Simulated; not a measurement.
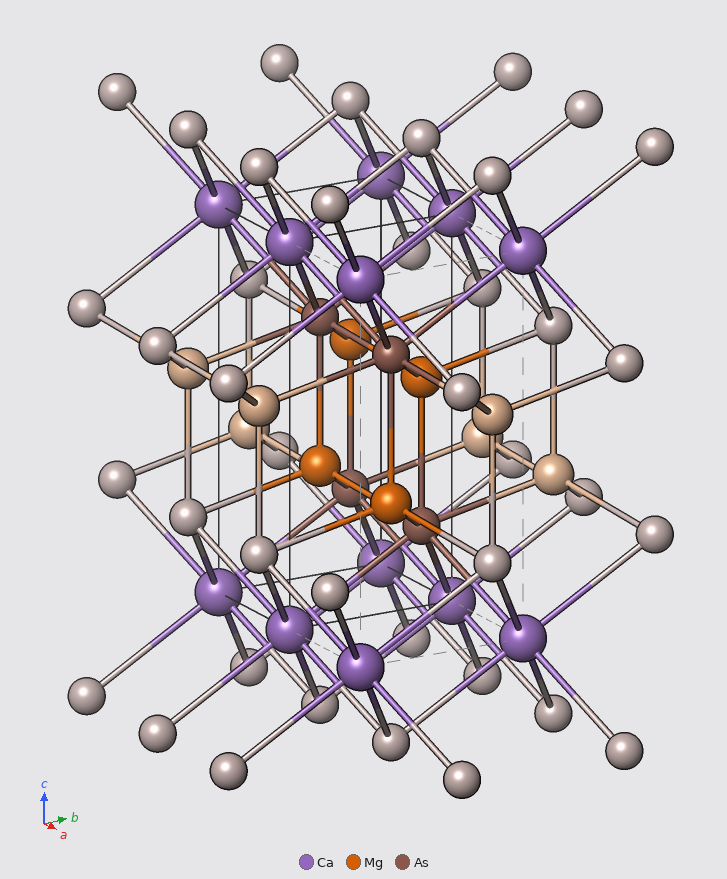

Structure drawing (ball-and-stick), viewed slightly off an axis. The conventional unit cell (solid box) is repeated to 2×1×1 cells. Outside the box, the atoms bonded to those within are drawn, in fainter colours.

- Formula: CaMg2As2.
- The symmetry is that of P-3m1 (No. 164), on a primitive hexagonal lattice.
- The structure type is CaAl₂Si₂ type.
- Atoms per cell: 5 (1 Ca, 2 Mg, 2 As).
- Ca is linked to six As in an octahedral arrangement. About every Mg there are four As in a tetrahedral arrangement. Each As atom has four Mg and three Ca around it.
- With all bonds counted the structure is a three-dimensional framework. Leaving out the bonds to Ca, what remains is MgAs layers parallel to (001).

The structure is a structure as deposited in the Crystallography Open Database, scaled to 102.4 % of the listed volume; no relaxation was done. A calculation with the program used it as input.

Time and hardware: the run behind this (5 atoms in its input) took 26 s of wall time on 2 threads (processor not recorded). The program was a development build.
